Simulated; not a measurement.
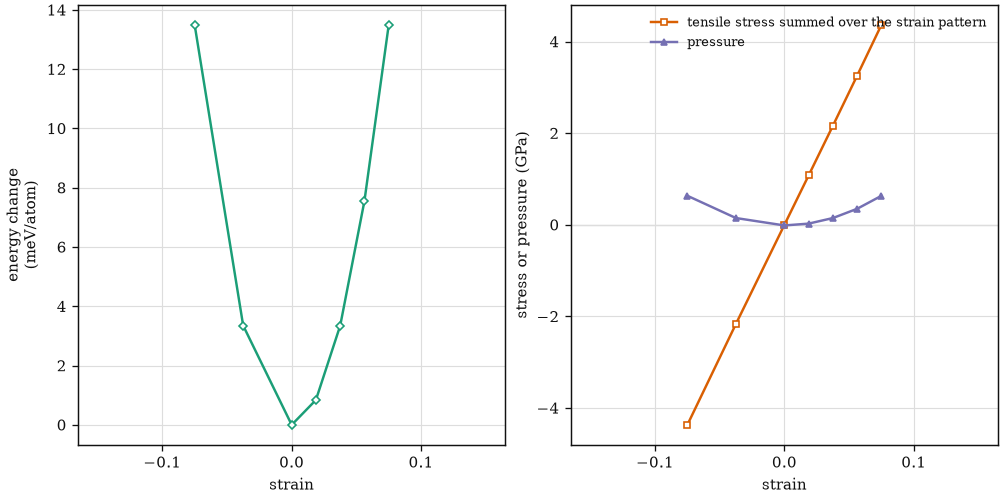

The figure shows the energy change, tensile stress summed over the strain pattern and pressure against strain for Al₂O₃, space group P-6m2 (No. 187).

Starting cell:
```
CELL_PARAMETERS angstrom
2.86231 0.00000 0.00000
-1.43115 2.47883 0.00000
0.00000 0.00000 9.31962
ATOMIC_POSITIONS crystal
Al 0.00000 0.00000 0.14876
Al 0.00000 0.00000 0.85124
O 0.33333 0.66667 0.22158
O 0.66667 0.33333 0.00000
O 0.33333 0.66667 0.77842
```

Computed with an electronic-structure code: homogeneous strain of a crystal along one Voigt pattern with engineering shear, fractional coordinates fixed, by plane-wave density functional theory with PAW datasets, free energies less that of the undisturbed cell, pressure positive in compression; scalar-relativistic. Level: PBEsol, no spin polarisation.

- wave cutoff: 420 eV
- k mesh: 12×12×4
- occupations: Gaussian
- smearing width: 0.05 eV
- k shift: (0, 0, 0) (mesh steps)
- start: relaxed
- strain pattern: (0, 0, 0, 1, 0, 0) (xx yy zz yz xz xy with engineering shear)

The points at strain −0.1125, −0.0375, 0.075 and 0.15 follow from computed ones by symmetry.

The points at strain −0.1500, −0.1125, 0.0937, 0.1125, 0.1312 and 0.1500 are left out of the plot. What values does the calculation give there?

```
 strain  energy change (meV/atom)  tensile stress summed over the strain pattern (GPa)  pressure (GPa)
-0.1500                     55.44                                                 -9.0           2.611
-0.1125                     30.70                                                 -6.6           1.452
 0.0937                     21.17                                                  5.5           1.000
 0.1125                     30.70                                                  6.6           1.452
 0.1312                     42.06                                                  7.8           1.987
 0.1500                     55.44                                                  9.0           2.611
```

Timing: 9 of the runs behind this (PBEsol single point; inputs of 5 atoms) took 6.4 to 24 s of wall time each (median 18 s), on one thread of Intel Xeon Platinum 8259CL (Skylake/Cascade Lake). Launch command: `dft run input.yaml --threads 1 --pin off --max-ram 2560MiB --backend cpu --events-out ev --progress --plain --runs-dir out`. The hosts were shared, so the times are rough. The program was a development build.
